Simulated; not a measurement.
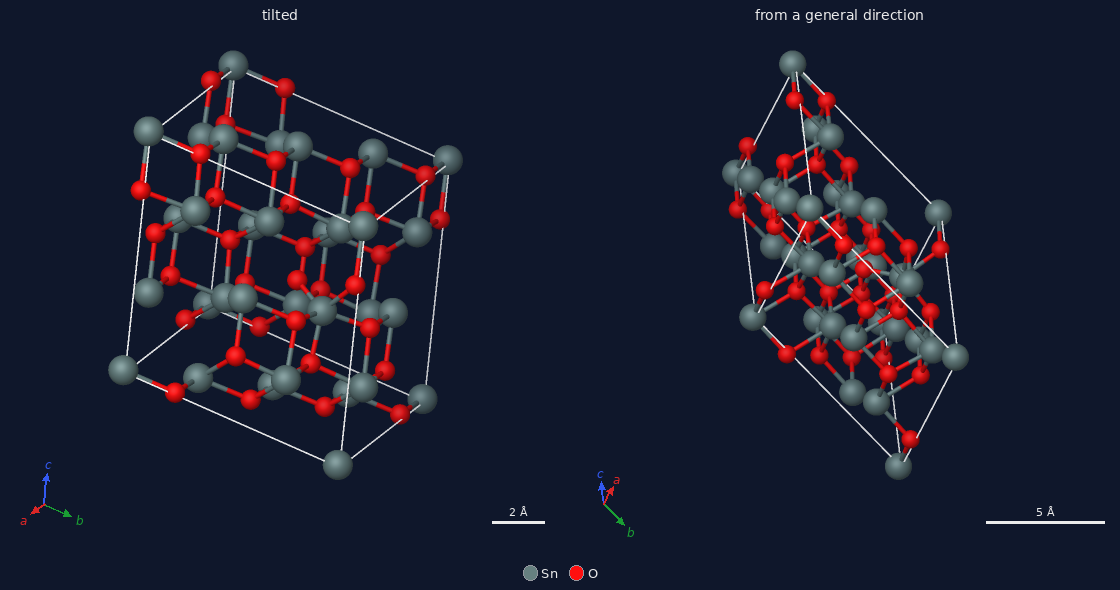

The crystal in a ball-and-stick representation, seen slightly off an axis and from a general direction. One supercell is framed, with atoms on its boundary repeated. The host is SnO, in a cell of 32 sites, and the cell is neutral.

Q: Describe the defect.

A: An interstitial oxygen atom. It is bonded to one Sn at about 1.9 Å.

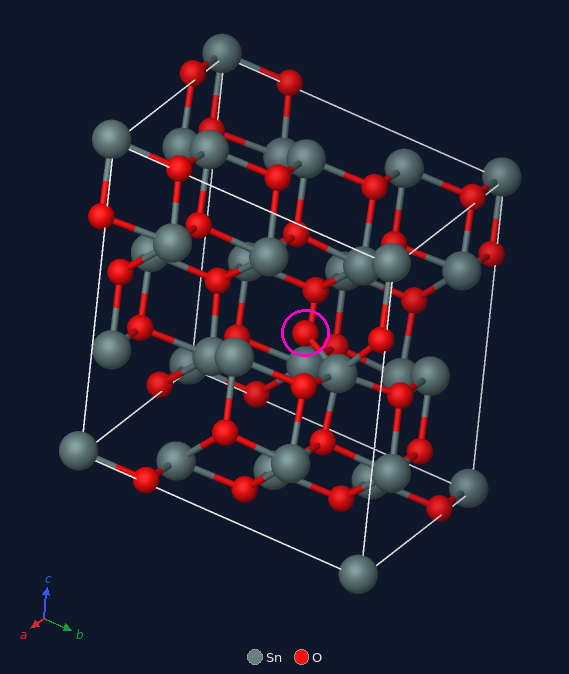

The same cell with a ring at the defect's site.

The atoms were relaxed in the host's cell with DFT PBE, scalar-relativistic, plane waves, PAW.

Timing: the PBE relaxation behind this took 6.1 min (wall time) on 4 threads of Intel Xeon at 2.5 GHz (Skylake/Cascade Lake). Shared machine; development build.
